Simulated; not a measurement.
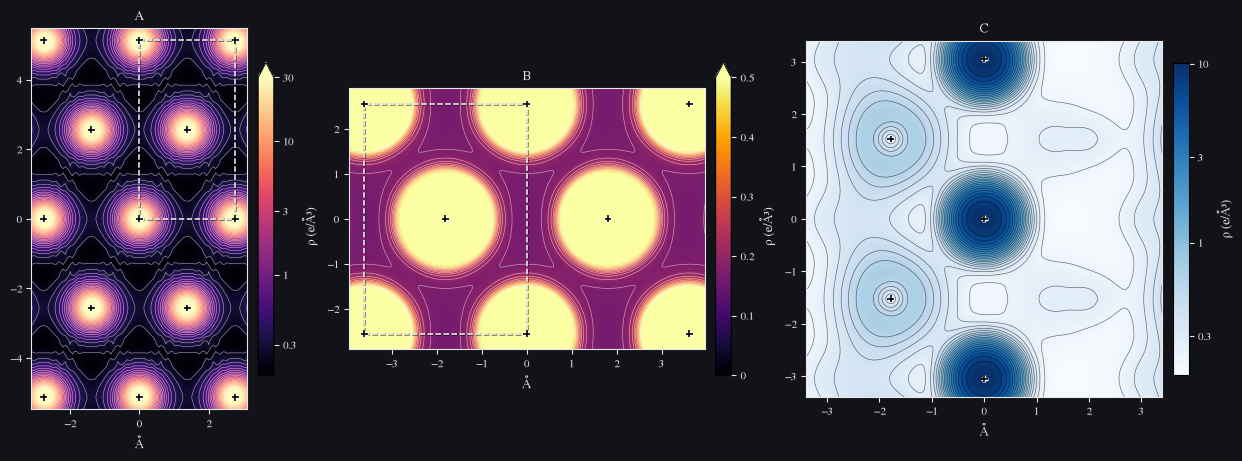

The valence electron density of 3 systems, each on a plane through atoms (crosses mark nuclei in the plane).

The calculation used an electronic-structure code, Kohn-Sham DFT of a periodic cell, r2SCAN, built-in PAW.

System 1: TiB, the (001) plane of the conventional cell. Space group Pnma.

```yaml
crystal:
  lattice:
    - [6.10073, 0.00000, 0.00000]
    - [0.00000, 3.04866, 0.00000]
    - [0.00000, 0.00000, 4.55701]
  atoms:
    - { symbol: Ti, position: [0.67758, 0.25000, 0.37733] }
    - { symbol: Ti, position: [0.32242, 0.75000, 0.62267] }
    - { symbol: Ti, position: [0.82242, 0.75000, 0.87733] }
    - { symbol: Ti, position: [0.17758, 0.25000, 0.12267] }
    - { symbol: B, position: [0.53012, 0.25000, 0.90062] }
    - { symbol: B, position: [0.46988, 0.75000, 0.09938] }
    - { symbol: B, position: [0.96988, 0.75000, 0.40062] }
    - { symbol: B, position: [0.03012, 0.25000, 0.59938] }
```

System 2: Ge, the (001) plane of the conventional cell. Space group Cmmm; a cell that goes back to a database of computed crystals (as listed there, or changed since), not necessarily the ambient phase.

System 3: Hf, the (011̄) plane of the conventional cell. Space group Im-3m; computed pressure about −5 GPa in this cell.

**Match each panel to its system.**

Panel A is system 2, Ge: the plane holds Ge. Ge–Ge (2.76 Å): ρ at the midpoint is about 0.28 e/Å³. Panel B is system 3, Hf: the plane holds Hf. Hf–Hf (3.13 Å): ρ is about 0.18 e/Å³ halfway. Panel C is system 1, TiB: the plane holds Ti and B. Ti–B (2.35 Å): the density is about 0.35 e/Å³ at the midpoint.

Wall times: r2SCAN single point (2 runs), 10 to 13 s each on 2 threads; r2SCAN cell relaxation (8 atoms), 93 s on 4 threads. They ran on Intel Xeon at 2.5 GHz (Skylake/Cascade Lake). Launch command of the longest: `dft run input.yaml --threads 4 --pin off --max-ram 11264MiB --backend cpu --events-out ev --progress --plain --runs-dir out`. This isn't a like-for-like benchmark. The hosts were shared, so the times are rough. The program was a development build.
